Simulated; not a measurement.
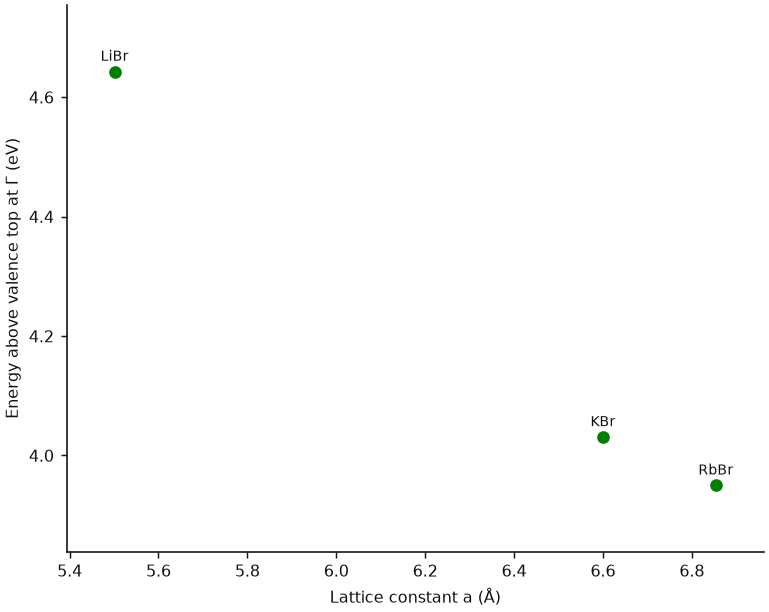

Lowest conduction level at Γ, counted from the valence-band top at Γ, for three rocksalt crystals against the lattice constant, each in its database cell. All by LAPW with LDA, without spin-orbit coupling, no moments; potentials: all-electron LAPW.

Question: How does the value at Γ change from Li to Rb?

Answer: LiBr 4.64, KBr 4.03 and RbBr 3.95 eV: it falls at each step to the heavier element.

| compound | a (Å) | k mesh | Γ (eV) |
| --- | --- | --- | --- |
| LiBr | 5.501 | 8×8×8 | 4.64 |
| KBr | 6.600 | 7×7×7 | 4.03 |
| RbBr | 6.854 | 7×7×7 | 3.95 |

Spin-orbit coupling is left out, which matters for Br. LDA, GGA and most meta-GGA functionals understate gaps. The cells are as the databases list them, so they lie at different pressures for this functional.

Timing: 3 timed runs behind this (inputs of 2 atoms) needed 3.4 to 8 s of wall time each, on one thread of Arm Neoverse V1 or Arm Neoverse V2. The hosts were shared, and the program was a development build.
